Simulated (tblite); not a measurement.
# Single-point calculation, with input and output: ZrSe3

The run: single-point calculation of ZrSe3 (P2₁/m, 8 atoms in the cell). Method and program: GFN2-xTB tight binding on a periodic cluster of cells at the zone centre (tblite 0.8.0).

The structure derives from an entry of the Crystallography Open Database. The geometry comes from this level: r2scan-rvv10 (a point of a series of volumes). It belongs to a series of runs on one base structure; here: volume -6%.

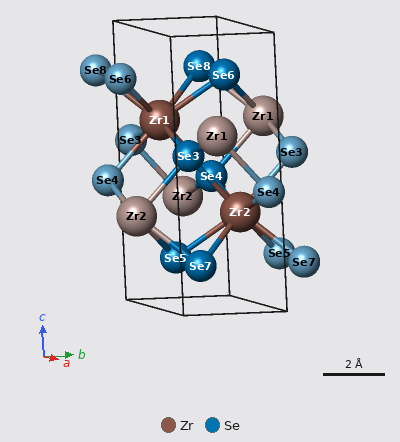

*The structure (ball-and-stick view of the cell of the calculation, seen slightly off an axis; neighbours outside the cell are drawn fainter; atoms are numbered from 1 in the order of the input).*

Near neighbours in the crystal (not all of them lie inside the picture): Zr has 8 Se at 2.68 to 2.84 Å; Se has 4 Zr at 2.68 to 2.84 Å; Se has 1 Se at 2.30 Å and 2 Zr at 2.69 to 2.70 Å.

### Input file
```python
import json
from ase import Atoms
from ase.build import make_supercell
from ase.units import Bohr, GPa, Hartree
from tblite.interface import Calculator

atoms = Atoms(['Zr', 'Zr', 'Se', 'Se', 'Se', 'Se', 'Se', 'Se'],
              cell=[[5.345347, 0.0, -0.004722], [0.0, 3.686917, -0.0], [-1.222583, -0.0, 9.20549]],
              scaled_positions=[[0.285563, 0.25, 0.656298], [0.714437, 0.75, 0.343702], [0.763085, 0.25, 0.554752], [0.236915, 0.75, 0.445248], [0.45641, 0.25, 0.173431], [0.54359, 0.75, 0.826569], [0.884971, 0.25, 0.167759], [0.115029, 0.75, 0.832241]],
              pbc=True)
cluster = make_supercell(atoms, [[2, 0, 0], [0, 3, 0], [0, 0, 1]])
calc = Calculator('GFN2-xTB', cluster.numbers, cluster.positions / Bohr, lattice=cluster.cell[:] / Bohr, periodic=cluster.pbc)
calc.set('temperature', 0.02 / Hartree)
calc.set('max-iter', 150)
res = calc.singlepoint()
levels = res.get('orbital-energies') * Hartree
nv = round(res.get('orbital-occupations').sum() / 2)
cells = len(cluster) // len(atoms)
out = {'energy_per_cell': res.get('energy') * Hartree / cells, 'homo': levels[nv - 1], 'lumo': levels[nv],
       'stress': (-res.get('virial') * Hartree / cluster.get_volume() / GPa).tolist(), 'charges': res.get('charges')[:len(atoms)].tolist(), 'electrons': 2 * nv / cells}
json.dump(out, open('results.json', 'w'))
for key, value in out.items():
    print(key, value)
```

Run as:
```bash
python run.py
```

### Log
```
------------------------------------------------------------
  cycle        total energy    energy error   density error
------------------------------------------------------------
      1     -135.2424667362  -1.3571041E+02   6.6290717E-01
      2     -136.1233848488  -8.8091811E-01   3.3167229E-01
      3     -135.8599781093   2.6340674E-01   3.1573745E-01
      4     -136.5346907642  -6.7471265E-01   1.9932763E-01
      5     -136.0983111858   4.3637958E-01   1.4625101E-01
      6     -136.5556193216  -4.5730814E-01   5.5611220E-02
      7     -136.5694452648  -1.3825943E-02   2.7558558E-02
      8     -136.5848713885  -1.5426124E-02   1.0818660E-02
      9     -136.5858175226  -9.4613418E-04   9.2077754E-03
     10     -136.5858719593  -5.4436635E-05   9.2163620E-03
     11     -136.5847896782   1.0822811E-03   7.9841248E-03
     12     -136.5849799046  -1.9022640E-04   6.1841757E-03
     13     -136.5825140358   2.4658688E-03   1.1489392E-02
     14     -136.5841474822  -1.6334464E-03   7.2806850E-03
     15     -136.5847641746  -6.1669249E-04   4.5628704E-03
     16     -136.5850270760  -2.6290137E-04   2.7010852E-03
     17     -136.5851038097  -7.6733676E-05   1.5306703E-03
     18     -136.5851350456  -3.1235939E-05   6.4783080E-04
     19     -136.5851408751  -5.8295044E-06   2.8448345E-04
     20     -136.5851419541  -1.0789346E-06   1.5165459E-04
     21     -136.5851400643   1.8898122E-06   3.4176058E-04
     22     -136.5851420019  -1.9376523E-06   1.1212365E-04
     23     -136.5851419077   9.4164989E-08   1.2759120E-04
     24     -136.5851421734  -2.6561293E-07   4.3989453E-05
     25     -136.5851422137  -4.0296101E-08   7.9701677E-06
------------------------------------------------------------

 total:                                   4.094 sec
energy_per_cell -619.4451716614657
homo -10.530515566390713
lumo -9.997953612087748
stress [[16.306456463050655, 3.525611653376253e-05, 0.7033807743470023], [3.525611653392628e-05, 8.872259185759349, -1.2819120419890592e-05], [0.7033807743470023, -1.2819120419713618e-05, 2.458832450457484]]
charges [0.9791443622549569, 0.9791426871899394, -0.7486247131785158, -0.7486256783468087, -0.12799979126829483, -0.12801590514608446, -0.10250997416576878, -0.10249767488064775]
electrons 44.0
```

### Key numbers

- outcome: converged
- space group (tolerance 0.01 Å): P2₁/m (11)
- electrons treated: 44
- total energy: −619.4452 eV
- band gap: 0.53 eV
- pressure: 9.21 GPa
- hardware: 1 thread of Arm Neoverse V1, 24 GiB of memory available, shared host
- wall time: 4.8 s
- peak memory: 0.12 GiB
